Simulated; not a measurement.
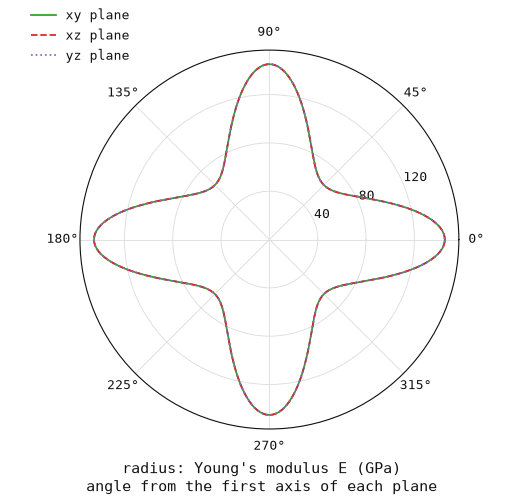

The picture above shows the Young's modulus as a function of direction in the xy, xz and yz planes.

Calculation: plane-wave density functional theory, PAW datasets, Gaussian smearing 0.05 eV: elastic constants from the stress of strained cells with relaxed atoms, Voigt order in the Cartesian frame of the cell vectors, engineering shear strains. Level: PBEsol, no spin polarisation.

Q: For which of these solids was it computed?
A. PbS, Fm-3m (No. 225), 25.7 Å³/atom
B. RbCl, Pm-3m (No. 221), 29.3 Å³/atom
C. BP, F-43m (No. 216), 11.5 Å³/atom

A: A, PbS: E along x, y, z: 145, 145, 145 GPa. The others give: BP, E along x, y, z: 316, 316, 316 GPa; RbCl, E along x, y, z: 42.1, 42.1, 42.1 GPa.

Cost: 3 timed runs behind this (PBEsol elastic-constant; inputs of 2 atoms) took 5.1 to 13 s of wall time each, on 4 threads (processor not recorded). The program was a development build.
